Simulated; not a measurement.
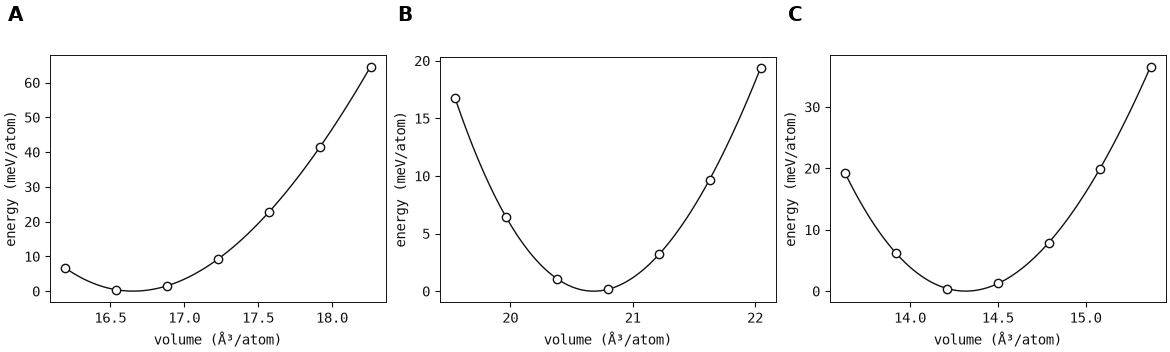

Each panel shows the energy against volume for one of these solids: BaO, Fm-3m (No. 225); TiAu, Pm-3m (No. 221); YN, Fm-3m (No. 225).

How it was computed, with an electronic-structure code: plane-wave DFT, no spin polarisation; energies at scaled volumes of the given cell, shape and fractions fixed, counted from the fit's minimum, third-order Birch-Murnaghan fit. Level: PBEsol.

Question: Which panel belongs to which solid?

Answer: A is TiAu (energy from 0.41 meV/atom to 64.58 meV/atom, V0 16.66 Å³/atom, B0 160 GPa); B is BaO (energy from 0.18 meV/atom to 19.37 meV/atom, V0 20.68 Å³/atom, B0 77.9 GPa); C is YN (energy from 0.42 meV/atom to 36.55 meV/atom, V0 14.32 Å³/atom, B0 171 GPa).

For TiAu, limits of the calculation: spin-orbit coupling left out, heavy elements.

Cost: 3 timed runs behind this (PBEsol equation of state; inputs of 2 atoms) took 3.8 to 6.2 s of wall time each, on 2 threads of various AMD EPYC and Intel Xeon processors. The hosts were shared, and the program was a development build.
